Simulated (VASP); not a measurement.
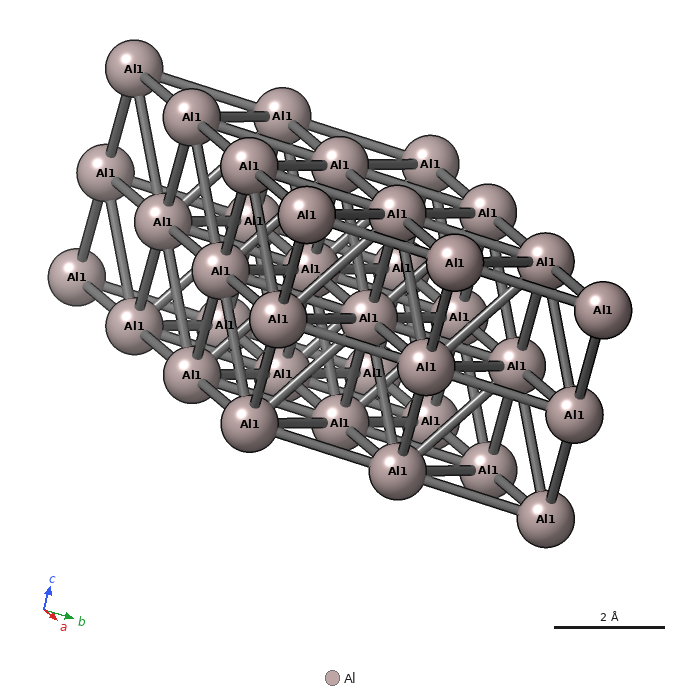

**Figure 1.** The structure as given in the input (ball-and-stick view of the reduced cell, repeated 3 × 2 × 2, seen slightly off an axis; atoms are numbered from 1 in the order of the input). Near neighbours in the crystal (not all of them lie inside the picture): Al has 12 Al at 2.84 to 2.91 Å.

## What a change does: single-point calculation on Al

System: Al (P-1, 1 atom in the cell).
Method of run 1: Kohn-Sham DFT of a periodic cell, PBEsol, VASP PAW PBE potentials, minimal, no spin polarisation (VASP 6.6.1).

The structure derives from an entry of the Crystallography Open Database. 

INCAR, run 1:
```
PREC = Accurate ; ENCUT = 800
EDIFF = 1E-6 ; ISMEAR = 1
SIGMA = 0.1 ; LREAL = False
LASPH = True ; NELM = 80
ALGO = Normal ; ISIF = 2
LWAVE = False ; LCHARG = False
GGA = PS
```

KPOINTS, run 1:
```
regular mesh
0
Gamma
  8 8 8
```

POSCAR, run 1:
```
Al
1.0
   -0.0343520000      2.0153070000      2.0467120000
    2.0025700000      0.0004140000      2.0119460000
    2.0214820000      1.9994530000     -0.0184970000
Al
1
Direct
   -0.0029370000      0.0040620000      0.0079130000
```

Launched with:
```bash
cat potpaw_PBE.64/Al/POTCAR > POTCAR
mpirun -np 1 vasp_std > vasp.out
```

Hardware: 1 thread of Intel Xeon (Granite Rapids), 96 GiB of memory available, shared host.

OSZICAR and lines of OUTCAR (run 1):
```
N       E                     dE             d eps       ncg     rms          rms(c)
DAV:   1    -0.837588687832E+00   -0.83759E+00   -0.11432E+03  2605   0.498E+02
DAV:   2    -0.408130318020E+01   -0.32437E+01   -0.30310E+01  3275   0.383E+01
DAV:   3    -0.411247167625E+01   -0.31168E-01   -0.31151E-01  3520   0.444E+00
DAV:   4    -0.411257549412E+01   -0.10382E-03   -0.10382E-03  3345   0.240E-01
DAV:   5    -0.411257606722E+01   -0.57311E-06   -0.57394E-06  3565   0.158E-02    0.139E+00
DAV:   6    -0.409596272172E+01    0.16613E-01   -0.21044E-03  3025   0.314E-01    0.790E-01
DAV:   7    -0.408467143906E+01    0.11291E-01   -0.58409E-03  3005   0.508E-01    0.165E-01
DAV:   8    -0.408465803526E+01    0.13404E-04   -0.30587E-05  3475   0.569E-02    0.911E-03
DAV:   9    -0.408465726537E+01    0.76989E-06   -0.48991E-07  3105   0.516E-03
   1 F= -.40846573E+01 E0= -.40846125E+01  d E =-.134340E-03
[... from OUTCAR:]
  free energy    TOTEN  =        -4.08465727 eV
  energy without entropy =       -4.08452293  energy(sigma->0) =       -4.08461249
 E-fermi :   7.7821     XC(G=0): -10.2331     alpha+bet :-14.7843
  free  energy   TOTEN  =        -4.0846572654 eV
  energy  without entropy=       -4.0845229256  energy(sigma->0) =       -4.08461249
```

For run 2 the input was changed thus:
```diff
-PREC = Accurate ; ENCUT = 800
+PREC = Accurate ; ENCUT = 300
```

How does run 2 compare with run 1?

The free energy of run 2 is 4.1 meV per atom higher, which measures how much it depends on this numerical setting. More plane waves can only lower the energy of a fixed Hamiltonian, so the higher cutoff gives the lower value. The number of SCF iterations is the same. The plane waves at Γ go from 877.0 to 205.0.

OSZICAR and lines of OUTCAR (run 2):
```
N       E                     dE             d eps       ncg     rms          rms(c)
DAV:   1    -0.308578839545E+01   -0.30858E+01   -0.60697E+02  3155   0.187E+02
DAV:   2    -0.410236949177E+01   -0.10166E+01   -0.92433E+00  3485   0.212E+01
DAV:   3    -0.410855202769E+01   -0.61825E-02   -0.61813E-02  3210   0.178E+00
DAV:   4    -0.410856473282E+01   -0.12705E-04   -0.12705E-04  3575   0.797E-02
DAV:   5    -0.410856476963E+01   -0.36810E-07   -0.37673E-07  3360   0.341E-03    0.146E+00
DAV:   6    -0.409194940316E+01    0.16615E-01   -0.20399E-03  3055   0.287E-01    0.830E-01
DAV:   7    -0.408060760138E+01    0.11342E-01   -0.56828E-03  2980   0.462E-01    0.176E-01
DAV:   8    -0.408059121758E+01    0.16384E-04   -0.28640E-05  3540   0.519E-02    0.157E-02
DAV:   9    -0.408059041393E+01    0.80365E-06   -0.41340E-07  2730   0.431E-03
   1 F= -.40805904E+01 E0= -.40805458E+01  d E =-.133740E-03
[... from OUTCAR:]
  free energy    TOTEN  =        -4.08059041 eV
  energy without entropy =       -4.08045667  energy(sigma->0) =       -4.08054583
 E-fermi :   7.7858     XC(G=0): -10.2329     alpha+bet :-14.7843
  free  energy   TOTEN  =        -4.0805904139 eV
  energy  without entropy=       -4.0804566744  energy(sigma->0) =       -4.08054583
```

The two runs side by side:

```csv
quantity,run 1,run 2
outcome,converged,converged
free energy per atom (eV),−4.0847,−4.0806
gap on the mesh (eV),0.00,0.00
pressure (GPa),−1.79,−1.85
largest force (eV/Å),0.000,0.000
SCF iterations,9,9
irreducible k-points,260,260
plane waves at Γ,877,205
```

For run 2: The settings depart from the standard set-up of this series, which can bear on the numbers.

Time and hardware: of two timed runs behind this (PBEsol single point), the shorter took 2 s of wall time and the longer 11 s, on one MPI rank of Intel Xeon 6975P-C (Granite Rapids). The machines were shared with other jobs.
